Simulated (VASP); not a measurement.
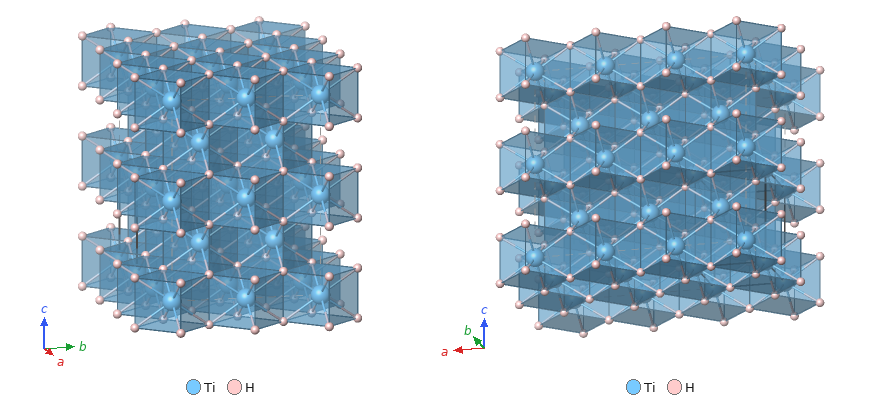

Polyhedra are drawn about Ti (bonds: H–Ti below 2.2 Å); other atoms are plain spheres. Two views of the same piece.

TiH₂ (space group I4/mmm, No. 139): an entry of the Crystallography Open Database, as set up for an electronic-structure calculation.

Sharing among the drawn polyhedra:

```tsv
site	polyhedron	corner-sharing neighbours	edge-sharing	face-sharing	bond (Å)
Ti	TiH8 cube	0	12	0	1.92
```

They form a three-dimensional framework of edge-sharing cubes.

Cost: the PBE single point behind this (3 atoms in its input) took 23 s on one MPI rank of Intel Xeon Platinum 8488C (Sapphire Rapids). The host was shared with other jobs, which can slow a run.
